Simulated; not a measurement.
# What a change does: single-point calculation on Ti$_{6}$O

System: Ti$_{6}$O (7 atoms in the cell).
Method of the first run: DFT PBE+U, scalar-relativistic, plane waves, PAW, Ueff = 4 eV on Ti d, no spin polarisation.

The structure derives from an entry of the Crystallography Open Database. Text and figures count atoms from 1; the logs count them from 0 in places.

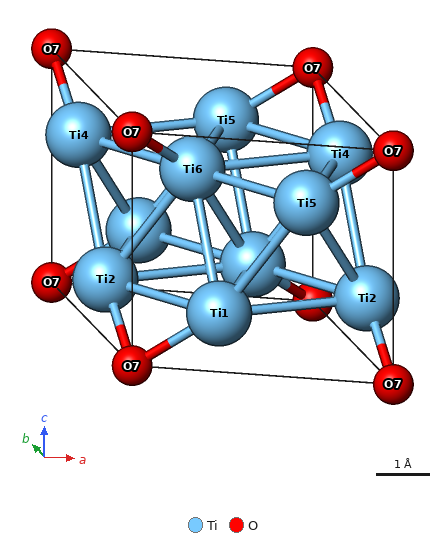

Figure 1. The structure (ball-and-stick view of the cell of the calculation, seen slightly off an axis; atoms are numbered from 1 in the order of the input). Near neighbours in the crystal (not all of them lie inside the picture): Ti has 1 O at 2.08 Å and 12 Ti at 2.92 to 2.96 Å; O has 6 Ti at 2.08 Å.

### The input, the first run
```yaml
crystal:
  lattice:
    - [5.13, 0.0, 0.0]
    - [-2.565, 4.4427103214, 0.0]
    - [0.0, 0.0, 4.74]
  atoms:
    - { symbol: Ti, position: [0.333, 0.0, 0.25] }
    - { symbol: Ti, position: [0.0, 0.333, 0.25] }
    - { symbol: Ti, position: [0.667, 0.667, 0.25] }
    - { symbol: Ti, position: [0.0, 0.667, 0.75] }
    - { symbol: Ti, position: [0.667, 0.0, 0.75] }
    - { symbol: Ti, position: [0.333, 0.333, 0.75] }
    - { symbol: O, position: [0.0, 0.0, 0.0] }
basis:
  ecutwfc: 420
  fft_grid_basis: typed
kpoints:
  mp_grid: { grid: [6, 6, 6] }
hamiltonian:
  xc: pbe
  hubbard: { sites: [{ species: Ti, l: d, u_eff: 4.0 }] }
scf:
  occupations: { method: gaussian, width: 0.05 }
output:
  forces: true
  stress: true
  eigenvalues: true
  bader: true
  write_density: true
  volumetric_format: npy
  elf: true
```

Launched with:
```bash
dft run input.yaml --threads 2 --pin off --max-ram 4096MiB --backend cpu --events-out ev --progress --plain --runs-dir out
```

Hardware: 2 threads of Arm Neoverse N1, 24 GiB of memory available, shared host.

### Output, shortened to warnings, some set-up lines, iterations and results (the first run)
```
Basis set: ecut = 420 eV, 2097 PW (Γ), exchange–correlation on 72×72×64 points (8 copies of the dense FFT grid, shifted against one another)
Symmetry: 12 space group operations
k-points: 34 of 216
Initial density: superposition of atomic densities (chi_scale 0.1, normalization cell, long waves of neutral atoms under a Hubbard term (reshape's long-wave potential 0.06 eV rms, cloud 2.26 Å wide))
[...]
SCF iter   1: F=—  HF=-15547.697417 eV  |F-HF|=—  |Δ(HF+E_count)|=         —  Δρ=1.09e-1  dr2=2.08e1  ethr=3.10e-3  ⟨swp⟩=6.8  Hψ=6637  notcnv=0
SCF iter   2: F=—  HF=-15544.515976 eV  |F-HF|=—  |Δ(HF+E_count)|=    3.18e0  Δρ=3.77e-2  dr2=3.16e0  ethr=3.10e-3  ⟨swp⟩=4.2  Hψ=3939  notcnv=0  defer=56
SCF iter   3: F=—  HF=-15544.167058 eV  |F-HF|=—  |Δ(HF+E_count)|=   3.49e-1  Δρ=1.90e-2  dr2=1.13e0  ethr=3.10e-3  ⟨swp⟩=2.1  Hψ=2530  notcnv=0  defer=54
SCF iter   4: F=—  HF=-15543.968742 eV  |F-HF|=—  |Δ(HF+E_count)|=   1.98e-1  Δρ=7.20e-3  dr2=1.06e-1  ethr=1.45e-3  ⟨swp⟩=2.5  Hψ=2277  notcnv=0  defer=54
SCF iter   5: F=—  HF=-15543.949212 eV  |F-HF|=—  |Δ(HF+E_count)|=   1.95e-2  Δρ=2.92e-3  dr2=8.29e-3  ethr=1.36e-4  ⟨swp⟩=2.2  Hψ=2561  notcnv=0  defer=64
SCF iter   6: F=—  HF=-15543.957493 eV  |F-HF|=—  |Δ(HF+E_count)|=   8.28e-3  Δρ=1.40e-3  dr2=1.27e-3  ethr=1.06e-5  ⟨swp⟩=2.3  Hψ=2204  notcnv=0  defer=64
SCF iter   7: F=—  HF=-15543.959648 eV  |F-HF|=—  |Δ(HF+E_count)|=   2.15e-3  Δρ=6.74e-4  dr2=3.03e-4  ethr=1.62e-6  ⟨swp⟩=2.2  Hψ=2910  notcnv=0  defer=64
SCF iter   8: F=—  HF=-15543.959986 eV  |F-HF|=—  |Δ(HF+E_count)|=   3.38e-4  Δρ=2.49e-4  dr2=5.17e-5  ethr=3.88e-7  ⟨swp⟩=2.4  Hψ=2894  notcnv=0  defer=64
SCF iter   9: F=—  HF=-15543.960024 eV  |F-HF|=—  |Δ(HF+E_count)|=   3.79e-5  Δρ=1.17e-4  dr2=1.04e-5  ethr=6.62e-8  ⟨swp⟩=2.0  Hψ=2736  notcnv=0  defer=64
SCF iter  10: F=—  HF=-15543.960032 eV  |F-HF|=—  |Δ(HF+E_count)|=   7.84e-6  Δρ=4.73e-5  dr2=1.40e-6  ethr=1.33e-8  ⟨swp⟩=2.2  Hψ=2657  notcnv=0  defer=64
SCF iter  11: F=—  HF=-15543.960033 eV  |F-HF|=—  |Δ(HF+E_count)|=   8.97e-7  Δρ=2.55e-5  dr2=4.64e-7  ethr=1.79e-9  ⟨swp⟩=2.1  Hψ=2667  notcnv=0  defer=64
SCF iter  12: F=-15543.960033 eV  HF=-15543.960033 eV  |F-HF|=9.12e-9  |Δ(HF+E_count)|=   1.21e-7  Δρ=1.03e-5  dr2=7.46e-8  ethr=1.28e-10  ⟨swp⟩=10.8  Hψ=7042  notcnv=0
SCF 1 converged in 12 iterations: F = -15543.960033 eV  dr2 = 7.46e-8
SCF converged after 12 iterations
Free energy (F): -15543.960033 eV
Harris-Foulkes:  -15543.960033 eV  (|F-HF|=9.12e-9)
Internal energy: -15543.953567 eV  (E = F + TS)
E sigma→0 (E₀):  -15543.956800 eV
Entropy (-TS):   -0.006466 eV (-0.924 meV/atom)
Fermi energy:    14.175251 eV
--- Per-component energies (eV) ---
  E_band       = -929.031756
  E_kinetic    = 1807.253752
  E_local      = -5209.144583  (includes V_loc(G=0)·N_el)
  E_nonlocal   = 88.427868
  E_hartree    = 2126.016159
  E_xc         = -660.264434
  E_vxc        = -828.161427  (∫ρ·V_xc dr)
  E_hubbard    = 24.261441  (on-site DFT+U / exact-exchange correction)
  E_vhub       = 14.154881  (the Hubbard potential's part of the band-sum identity)
  E_paw        = -6439.177918  (= ΣΔE_a)
  E_vpaw       = -1053.595875  (= ΣTr[D̂ρ^β])
  E_aug_tail   = 0.003090  (compensation charges beyond the density's cutoff)
  E_ewald      = -7281.328942
  E_smearing   = -0.006466  (= −TS)
  E_closure    = -0.000000  (closes the sum)
  Σ components = -15543.960033   (vs F -15543.960033, Δ=0.00e0)
--- Forces (eV/Å), atoms counted from 1 ---
  atom   1  Ti     0.05581176     0.00000000     0.54995335
  atom   2  Ti    -0.02790588     0.04833440     0.54995335
  atom   3  Ti    -0.02790588    -0.04833440     0.54995335
  atom   4  Ti     0.02790588    -0.04833440    -0.54995335
  atom   5  Ti    -0.05581176    -0.00000000    -0.54995335
  atom   6  Ti     0.02790588     0.04833440    -0.54995335
  atom   7  O      0.00000000    -0.00000000     0.00000000
  max |Σ_I F_I| component: 1.11e-16 eV/Å
--- Stress (GPa, compression-positive) ---
        5.266335       0.000000      -0.000000
        0.000000       5.266335       0.000000
       -0.000000       0.000000       4.813970
  P = ⅓ Tr σ = 5.1155 GPa (51.155 kbar)
Occupation matrices written to [file]
--- Bader charges: 7 sites ---
  site symbol  charge [e]  shift [e]
     0     Ti      0.2553     0.0000
     1     Ti      0.2554     0.0000
     2     Ti      0.2554     0.0000
     3     Ti      0.2553     0.0000
     4     Ti      0.2553     0.0000
     5     Ti      0.2554     0.0000
     6      O     -1.5323     0.0003
  estimated error of the sums over rays = 8.1e-4 e
```

For the second run the input was changed thus:
```diff
-  hubbard: { sites: [{ species: Ti, l: d, u_eff: 4.0 }] }
-  elf: true
```

How does the second run compare with the first run?

The total energies belong to different models, so their difference says nothing on which is more stable or more accurate. The pressure goes from 5.12 to −0.22 GPa. The largest force goes from 0.553 to 0.504 eV/Å. The SCF takes 7 iterations against 12. On the same kind of shared host the second run took about 0.66 times as long. The two runs start from different initial densities, which also moves the count.

### Output, shortened to warnings, some set-up lines, iterations and results (the second run)
```
Basis set: ecut = 420 eV, 2097 PW (Γ), exchange–correlation on 72×72×64 points (8 copies of the dense FFT grid, shifted against one another)
Symmetry: 12 space group operations
k-points: 34 of 216
Initial density: superposition of atomic densities (neutral atoms: chi_scale 0, normalization atom), corrected by the library's trained network
[...]
SCF iter   1: F=—  HF=-15568.562932 eV  |F-HF|=—  |Δ(HF+E_count)|=         —  Δρ=5.68e-3  dr2=2.94e-2  ethr=1.77e-3  ⟨swp⟩=6.7  Hψ=6350  notcnv=0
SCF iter   2: F=—  HF=-15568.558963 eV  |F-HF|=—  |Δ(HF+E_count)|=   3.97e-3  Δρ=2.75e-3  dr2=8.55e-3  ethr=3.77e-5  ⟨swp⟩=2.0  Hψ=2313  notcnv=0  defer=4
SCF iter   3: F=—  HF=-15568.558336 eV  |F-HF|=—  |Δ(HF+E_count)|=   6.27e-4  Δρ=8.94e-4  dr2=1.50e-3  ethr=1.10e-5  ⟨swp⟩=2.0  Hψ=1840  notcnv=0  defer=4
SCF iter   4: F=—  HF=-15568.558112 eV  |F-HF|=—  |Δ(HF+E_count)|=   2.24e-4  Δρ=2.37e-4  dr2=9.98e-5  ethr=1.92e-6  ⟨swp⟩=2.0  Hψ=2038  notcnv=0  defer=4
SCF iter   5: F=—  HF=-15568.558273 eV  |F-HF|=—  |Δ(HF+E_count)|=   1.61e-4  Δρ=6.47e-5  dr2=5.96e-6  ethr=1.28e-7  ⟨swp⟩=2.0  Hψ=1967  notcnv=0  defer=4
SCF iter   6: F=—  HF=-15568.558272 eV  |F-HF|=—  |Δ(HF+E_count)|=   4.55e-7  Δρ=2.19e-5  dr2=5.74e-7  ethr=7.64e-9  ⟨swp⟩=3.0  Hψ=2726  notcnv=0  defer=4
SCF iter   7: F=-15568.558272 eV  HF=-15568.558272 eV  |F-HF|=3.69e-8  |Δ(HF+E_count)|=   1.15e-7  Δρ=6.81e-6  dr2=6.39e-8  ethr=1.28e-10  ⟨swp⟩=9.6  Hψ=6108  notcnv=0
SCF 1 converged in 7 iterations: F = -15568.558272 eV  dr2 = 6.39e-8
SCF converged after 7 iterations
Free energy (F): -15568.558272 eV
Harris-Foulkes:  -15568.558272 eV  (|F-HF|=3.69e-8)
Internal energy: -15568.552001 eV  (E = F + TS)
E sigma→0 (E₀):  -15568.555136 eV
Entropy (-TS):   -0.006271 eV (-0.896 meV/atom)
Fermi energy:    13.539373 eV
--- Per-component energies (eV) ---
  E_band       = -928.978618
  E_kinetic    = 1810.725905
  E_local      = -5232.189650  (includes V_loc(G=0)·N_el)
  E_nonlocal   = 94.141349
  E_hartree    = 2142.463061
  E_xc         = -659.755148
  E_vxc        = -827.526605  (∫ρ·V_xc dr)
  E_paw        = -6442.611653  (= ΣΔE_a)
  E_vpaw       = -1059.063905  (= ΣTr[D̂ρ^β])
  E_aug_tail   = 0.003077  (compensation charges beyond the density's cutoff)
  E_ewald      = -7281.328942
  E_smearing   = -0.006271  (= −TS)
  E_closure    = -0.000000  (closes the sum)
  Σ components = -15568.558272   (vs F -15568.558272, Δ=0.00e0)
--- Forces (eV/Å), atoms counted from 1 ---
  atom   1  Ti    -0.06281264     0.00000000     0.50044761
  atom   2  Ti     0.03140632    -0.05439734     0.50044761
  atom   3  Ti     0.03140632     0.05439734     0.50044761
  atom   4  Ti    -0.03140632     0.05439734    -0.50044761
  atom   5  Ti     0.06281264    -0.00000000    -0.50044761
  atom   6  Ti    -0.03140632    -0.05439734    -0.50044761
  atom   7  O      0.00000000    -0.00000000     0.00000000
  max |Σ_I F_I| component: 1.11e-16 eV/Å
--- Stress (GPa, compression-positive) ---
       -0.155710       0.000000      -0.000000
       -0.000000      -0.155710       0.000000
       -0.000000       0.000000      -0.348470
  P = ⅓ Tr σ = -0.2200 GPa (-2.200 kbar)
--- Bader charges: 7 sites ---
  site symbol  charge [e]  shift [e]
     0     Ti      0.2457     0.0000
     1     Ti      0.2457     0.0000
     2     Ti      0.2456     0.0000
     3     Ti      0.2457     0.0000
     4     Ti      0.2457     0.0000
     5     Ti      0.2456     0.0000
     6      O     -1.4741     0.0002
  estimated error of the sums over rays = 5.7e-4 e
```

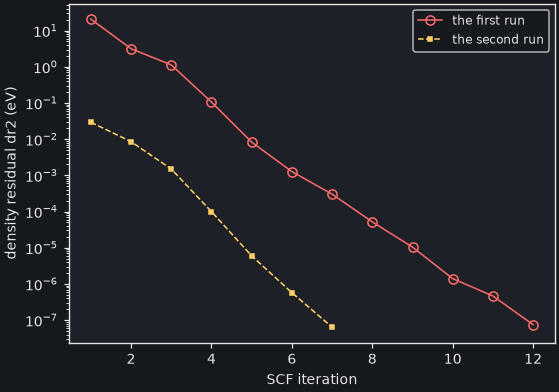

Figure 2. Convergence of the two runs: density residual dr2 against the SCF iteration. The first run takes 12 iterations in all, and the second run takes 7.

### The two runs side by side

```csv
quantity,the first run,the second run
outcome,converged,converged
free energy per atom (eV),−2220.5657,−2224.0798
"energy per atom, smearing taken to zero (eV)",−2220.5653,−2224.0793
gap on the mesh (eV),0.00,0.00
pressure (GPa),5.12,−0.22
largest force (eV/Å),0.553,0.504
SCF iterations,12,7
irreducible k-points,34,34
plane waves at Γ,2097,2097
wall time (shared host),99 s,65 s
```

For the first run: The cell is under a pressure of 5.1 GPa at this level, so it is not at its volume of zero pressure.
